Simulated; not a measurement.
# Calculations on CaC2

**1. Vibrations**

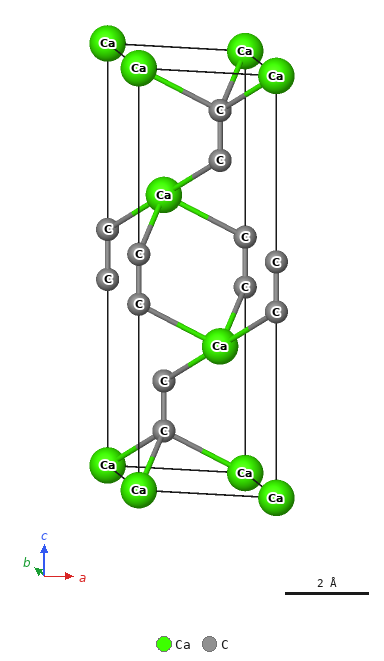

Phonons of crystalline CaC₂ relaxed at 32 GPa, space group R-3m (No. 166), at the zone centre. A ball-and-stick model of the conventional cell (3 times the calculation's cell), seen slightly off an axis. Lengths and directions refer to the drawn axes.

The calculation used an electronic-structure code, DFT PBEsol, scalar-relativistic, plane waves, PAW. Set-up: plane-wave cutoff 420 eV; k-point mesh 9 × 9 × 9; occupations fixed; target pressure 32 GPa; no spin polarisation.

Frequencies are those without the non-analytic (LO–TO) term.

Q: List the optical modes.

A: The calculation's cell holds 3 atoms, so there are 6 optical modes, in 4 levels. The optical modes span A₂u + E_g + E_u + A₁g. No level is unstable.

| level | symmetry | frequency (cm⁻¹) | activity |
| --- | --- | --- | --- |
| 1 | A₂u | 337 | infrared-active |
| 2 | E_g | 394 | Raman-active |
| 3 | E_u | 478 | infrared-active |
| 4 | A₁g | 2024 | Raman-active |

The displacement patterns (one member of each degenerate set):

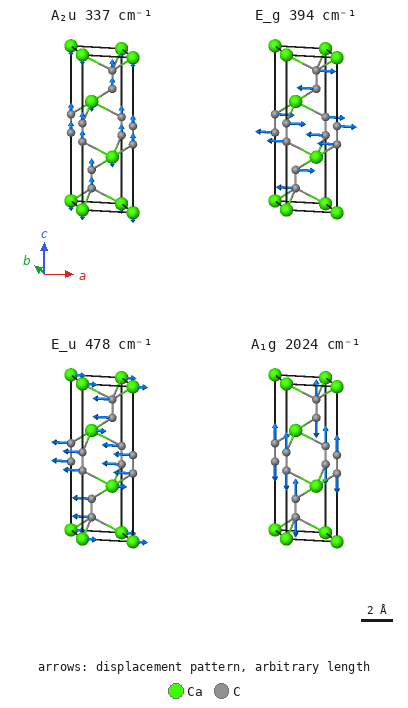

**2. One mode**

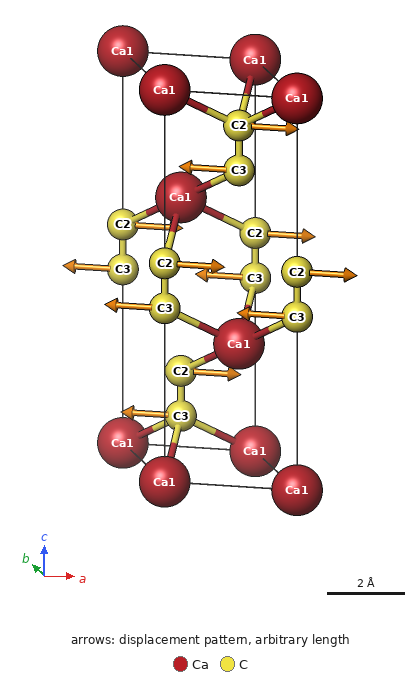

One vibrational mode of crystalline CaC$_{2}$ relaxed at 22 GPa at the zone centre. The orange arrows give the relative displacements of the atoms. Style: ball-and-stick. Shown: the conventional cell (3 times the calculation's cell), slightly off an axis. Lengths and directions refer to the drawn axes.

Computed with DFT PBEsol, scalar-relativistic, plane waves, PAW.

Input file:
```yaml
crystal:
  lattice:
    - [1.7749205633, 1.024750865, 3.5928390254]
    - [-1.7749205633, 1.024750865, 3.5928390254]
    - [0.0, -2.04950173, 3.5928390254]
  atoms:
    - { symbol: Ca, position: [0.0, 0.0, 0.0] }
    - { symbol: C, position: [0.5573410237, 0.5573410237, 0.5573410237] }
    - { symbol: C, position: [0.4426589763, 0.4426589763, 0.4426589763] }
basis:
  ecutwfc: 420
kpoints:
  mp_grid: { grid: [9, 9, 9] }
hamiltonian:
  xc: pbesol
scf:
  occupations: { method: fixed }
output:
  eigenvalues: true
phonons:
  method: dfpt
  dielectric: true
  rigid_motions: translations
  eigenvectors: true
```

Frequencies are those without the non-analytic (LO–TO) term.

Q: What mode is this, and where does it lie in the spectrum?

A: This is the E_g mode (doubly degenerate; one member of the set is drawn) at 354 cm⁻¹, optical level 2 of 4, counted from below, Raman-active by symmetry. The Ca atoms stay at rest; atoms of one kind move against one another, with no net shift of their sublattice.

**3. Softest mode**

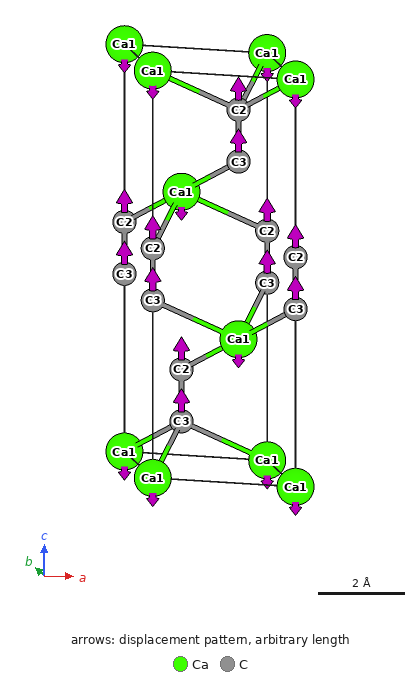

The lowest optical mode of a crystal of CaC2 relaxed at 42 GPa, space group R-3m (No. 166), at the zone centre. Displacements are drawn as purple arrows; their common scale and sign are arbitrary. A ball-and-stick model of the conventional cell (3 times the calculation's cell), seen slightly off an axis. Lengths and directions refer to the drawn axes.

The calculation used DFT PBEsol, scalar-relativistic, plane waves, PAW.

Input file:
```yaml
crystal:
  lattice:
    - [1.7593758394, 1.0157761145, 3.212121403]
    - [-1.7593758394, 1.0157761145, 3.212121403]
    - [0.0, -2.031552229, 3.212121403]
  atoms:
    - { symbol: Ca, position: [0.0, 0.0, 0.0] }
    - { symbol: C, position: [0.5637460565, 0.5637460565, 0.5637460565] }
    - { symbol: C, position: [0.4362539435, 0.4362539435, 0.4362539435] }
basis:
  ecutwfc: 420
kpoints:
  mp_grid: { grid: [9, 9, 9] }
hamiltonian:
  xc: pbesol
scf:
  occupations: { method: fixed }
output:
  eigenvalues: true
phonons:
  method: dfpt
  dielectric: true
  rigid_motions: translations
  eigenvectors: true
```

Frequencies are those without the non-analytic (LO–TO) term.

Is the structure stable against all modes at this point?

Yes: this softest mode has a real frequency, and so have all others here. That speaks for this wave vector alone: the rest of the zone isn't judged here. This is the A₂u mode at 316 cm⁻¹, the lowest optical level, infrared-active by symmetry. The C sublattice moves against the Ca sublattice, along c; the kinetic energy is shared as C 63 %, Ca 37 %. Its infrared intensity is 7.1 (D/Å)²/amu.

Run times: 3 timed runs behind this (PBEsol phonon) took 81 to 95 s of wall time each, on one thread (processor not recorded). The program was a development build.
